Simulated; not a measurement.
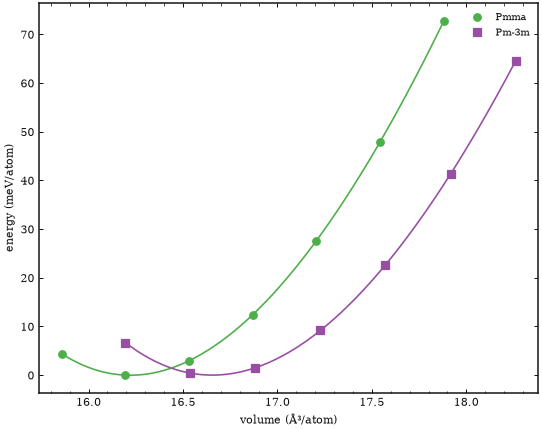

The picture above shows the energy against volume, with one curve for each structure, for TiAu. Each energy curve has its own zero, so the curves don't rank the structures.

Calculation: plane-wave DFT, no spin polarisation; energies at scaled volumes of the given cell, shape and fractions fixed, counted from the fit's minimum, third-order Birch-Murnaghan fit. Level: PBEsol.

```json
{"setting": "occupations", "value": "Fermi–Dirac"}
{"setting": "smearing width", "value": "0.05 eV"}
{"setting": "potentials", "value": "built-in PAW"}
{"setting": "wave cutoff", "value": "420 eV"}
{"setting": "density cutoff", "value": "1680 eV"}
```

Settings that differ: Pmma: k mesh 6×9×6; Pm-3m: k mesh 8×8×8.

**Order the curves by fitted equilibrium volume, smallest first.**

Pmma 16.221, Pm-3m 16.655 Å³/atom.

**Order the curves by fitted bulk modulus, smallest first.**

Pm-3m 159.5, Pmma 166.1 GPa.

Keep in mind: spin-orbit coupling left out, heavy elements; shape and atomic fractions are frozen while scaling, which makes layered, chain and framework solids too stiff.

The computed values:

Pmma:
```tsv
volume (Å³/atom)	energy (meV/atom)
15.86	4.44
16.19	0.03
16.53	2.96
16.87	12.41
17.21	27.63
17.54	47.95
17.88	72.77
```

Pm-3m:
```tsv
volume (Å³/atom)	energy (meV/atom)
16.19	6.69
16.54	0.41
16.88	1.52
17.23	9.18
17.57	22.69
17.92	41.35
18.26	64.58
```

Of two timed runs behind this (PBEsol equation of state; inputs of 2 to 4 atoms), the shorter took 14 s of wall time and the longer 60 s, on one thread of Intel Xeon at 2.3 GHz. The hosts were shared, and the program was a development build.
